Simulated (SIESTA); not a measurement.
## AgAu: 7 runs along one coordinate

System: AgAu (2 atoms in the cell).
Method: Kohn-Sham DFT of a periodic cell, PBEsol, PseudoDojo 0.4 standard, converted to PSML, no spin polarisation (SIESTA 5.4.2).

The 7 runs differ only in the geometry, by an even scaling of the cell at fixed fractional positions. The structure derives from a Materials Project entry.

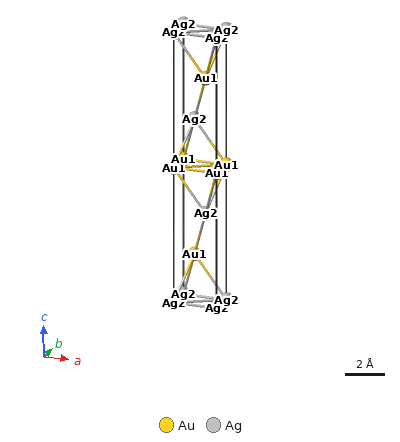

Figure 1. The structure of run 4 (ball-and-stick view of the cell 3 times as large as that of the calculation, set on its symmetry axes, seen slightly off an axis; atoms are numbered from 1 in the order of the input). An atom can appear more than once, as a periodic image.

## Input of run 4
```
SystemName                      AgAu
SystemLabel                     AgAu
NumberOfSpecies                 2
NumberOfAtoms                   2
%block ChemicalSpeciesLabel
  1  79 Au
  2  47 Ag
%endblock ChemicalSpeciesLabel

LatticeConstant                 1.0 Ang
%block LatticeVectors
     1.4575878671     0.8415387474     4.7306410783
    -1.4575878671     0.8415387474     4.7306410783
     0.0000000000    -1.6830774949     4.7306410783
%endblock LatticeVectors
AtomicCoordinatesFormat         Fractional
%block AtomicCoordinatesAndAtomicSpecies
     0.5000000000     0.5000000000     0.5000000000  1  Au
     0.0000000000     0.0000000000     0.0000000000  2  Ag
%endblock AtomicCoordinatesAndAtomicSpecies

%block kgrid.MonkhorstPack
   11   0   0  0.0
    0  11   0  0.0
    0   0  11  0.0
%endblock kgrid.MonkhorstPack
XC.Functional                   GGA
XC.Authors                      PBEsol
PAO.BasisSize                   DZP
PAO.EnergyShift                 0.003 Ry
Mesh.Cutoff                     800 Ry
OccupationFunction              FD
ElectronicTemperature           0.05 eV
MaxSCFIterations                120
SCF.MustConverge                false
SCF.Mixer.Method                Pulay
SCF.Mixer.Weight                0.25
SCF.Mixer.History               8
SCF.DM.Tolerance                5.0e-05
SCF.H.Tolerance                 1.0e-03 eV
WriteForces                     true
Charge.Mulliken                 end
%block PAO.Basis
  Au 5
  n=5 0 2
    2.662 0.000
  n=6 0 2
    6.968 0.000
  n=5 1 2
    3.170 0.000
  n=6 1 1
    6.968
  n=5 2 2
    5.436 0.000
  Ag 5
  n=4 0 2
    2.721 0.000
  n=5 0 2
    7.906 0.000
  n=4 1 2
    3.101 0.000
  n=5 1 1
    7.906
  n=4 2 2
    5.119 0.000
%endblock PAO.Basis
```

Command:
```bash
siesta AgAu.fdf > AgAu.out 2>&1
```

Lattice vectors (Å) and fractional positions of run 4:
```
   1.457588    0.841539    4.730641
  -1.457588    0.841539    4.730641
   0.000000   -1.683077    4.730641
Au  0.500000  0.500000  0.500000
Ag  0.000000  0.000000  0.000000
```

Run 3 differs from it as follows:
```diff
-     1.4575878671     0.8415387474     4.7306410783
-    -1.4575878671     0.8415387474     4.7306410783
-     0.0000000000    -1.6830774949     4.7306410783
+     1.4478051034     0.8358906662     4.6988908527
+    -1.4478051034     0.8358906662     4.6988908527
+     0.0000000000    -1.6717813324     4.6988908527
```

## Results, with one run withheld

| run | volume per atom (Å³) | free energy per atom, from the lowest run given (meV) | pressure (GPa) |
| --- | --- | --- | --- |
| 1 | 16.364 | 7.51 | 5.17 |
| 2 | 16.712 | 0.00 | 1.80 |
| 3 | 17.060 | ? | ? |
| 4 | 17.408 | 5.53 | −3.87 |
| 5 | 17.756 | 16.42 | −6.12 |
| 6 | 18.104 | 32.11 | −8.26 |
| 7 | 18.453 | 52.06 | −10.04 |

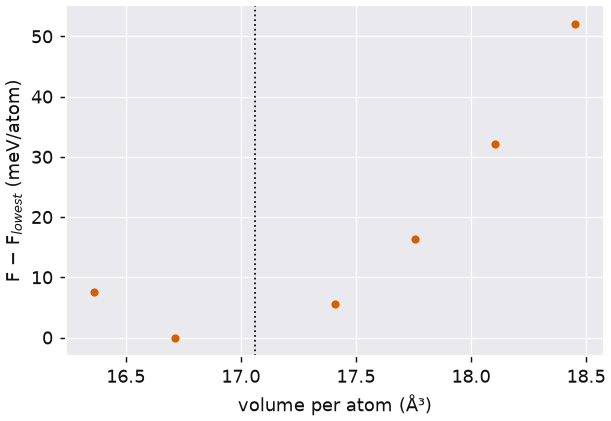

Figure 2. Free energy per atom of the runs given; the dotted line marks run 3.

What should run 3 give?

A cubic polynomial in V^(−2/3) (the Birch–Murnaghan form), fitted to the 6 runs given, misses them by at most 0.12 meV per atom. With x = V^(−2/3) − 0.14870 Å⁻², it reads F = 6.1973 − 4542.7 x + 7.1122e+05 x² + 3.7625e+06 x³ (meV per atom). At run 3 it gives −0.31 meV per atom, and the run itself gives −0.36. The slope of the fit gives a pressure −dF/dV of −1.29 GPa there, and the run prints −1.36 GPa. The two needn't agree exactly: the fit is approximate, and the printed stress carries an error of its own. The fit has its minimum at 16.905 Å³ per atom, where V d²F/dV² gives 145 GPa. Cell shape and fractional positions are held, so this is the stiffness under even scaling; the relaxed bulk modulus wasn't computed.

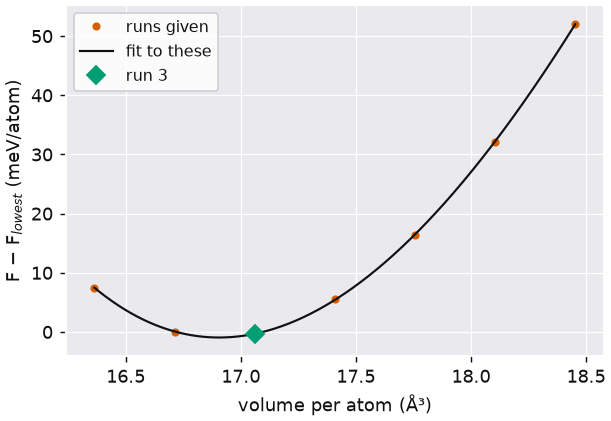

Figure 3. The fit and the withheld run.

## Some lines of the output (run 3)
```
[...]
outcell: Cell volume (Ang**3)        :     34.1198
stepf: Fermi-Dirac step function
siesta: Etot    =     -8222.372862
siesta: FreeEng =     -8222.378133
        iscf     Eharris(eV)        E_KS(eV)     FreeEng(eV)     dDmax    Ef(eV) dHmax(eV)
siesta: E_KS(eV) =            -8225.8567
siesta: E_KS - E_eggbox =     -8225.8567
siesta: Etot    =     -8225.856745
siesta: FreeEng =     -8225.859670
siesta:         Fermi =      -2.849017
siesta: Cell volume =         34.119777 Ang**3
    Orbital volume contribution        =           1.866113 eV
```

Notes: Points of doubt noted for this run: mulliken charges of long orbitals. Spin–orbit coupling is left out, which matters for Au. With a small basis of atomic orbitals these values can differ much from converged plane-wave results.

Run times: 7 timed runs behind this (PBEsol single point; inputs of 2 atoms) took 1.9 to 2.5 min of wall time each (median 2.3 min), on one thread of Arm Neoverse V1. The hosts were shared, so the times are rough.
